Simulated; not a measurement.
## Electronic structure of MnSe in real space

```
Mn Se
1.0
     2.91000   -2.91000    0.00000
     2.91000    2.91000    0.00000
     0.00000    0.00000    5.35440
Mn Se
2 2
Direct
  0.00000 0.00000 0.00000
  0.50000 0.50000 0.50000
  0.50000 0.00000 0.25000
  0.00000 0.50000 0.75000
```

Space group I-4m2; changed on purpose from its base cell (strain +0.000 along x and y, -0.080 along z, atoms carried along); computed pressure about 10 GPa in this cell; spin-polarised.

All numbers below come from an electronic-structure code, DFT r2SCAN, scalar-relativistic, plane waves, PAW.

The density is the valence pseudo-density of a PAW calculation; it isn't the true density close to the nuclei.

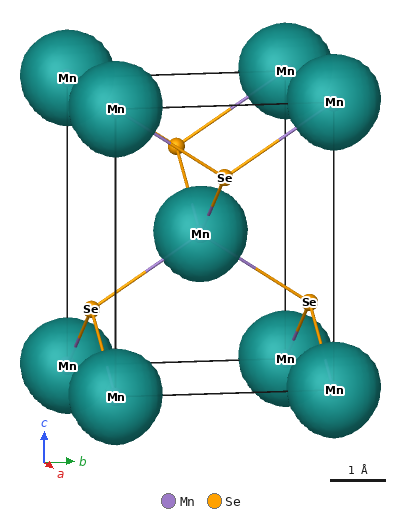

Figure 1. Isosurface of the spin density at +0.3 e/Å³ (teal), seen slightly off an axis. Sticks mark near contacts.

Which atoms carry the moments, and with what signs?

The spin density sits on Mn: +4.3 μB (×2) in one cell of 4 atoms, with smaller moments on other sites: Se (up to +0.09 μB): parallel moments, as they must be, since the calculation's own cell holds one magnetic site. The cell of the calculation (2 atoms) carries 5.0 μB of net spin moment.

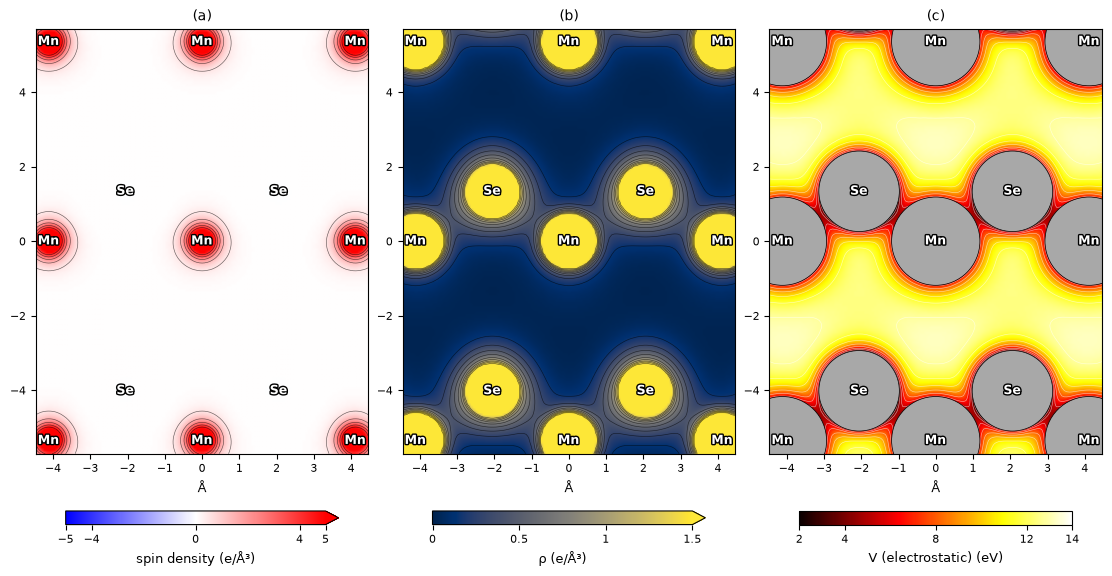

Figure 2. (a) magnetisation density (up minus down); (b) valence charge density (pseudo); (c) electrostatic potential (local pseudopotential plus Hartree) felt by an electron on the (010) plane of the conventional cell. Grey discs cover the atomic cores in the potential map.

What does the map show?

- The section cuts through Mn and Se sites.
- Mn–Se (2.45 Å): ρ is about 0.47 e/Å³ halfway.
- Between the atoms the lowest density in this plane is 0.02 e/Å³.
- Outside the cores the potential energy rises away from the atoms and is highest about 2.4 Å from the nearest atoms; its zero is arbitrary.

Metal or insulator at this level of theory?

It has no gap at the Fermi level in this calculation; for some compounds with open d or f shells that is a failure of the functional, or of the magnetic order tried, and not a property.

The r2SCAN single point behind this (2 atoms in its input) took 90 s of wall time on one thread of Arm Neoverse V1, with a peak memory of 0.65 GiB. Command: `dft run input.yaml --threads 1 --pin off --max-ram 2560MiB --backend cpu --events-out ev --progress --plain --runs-dir out`. The host was shared, and the program was a development build.
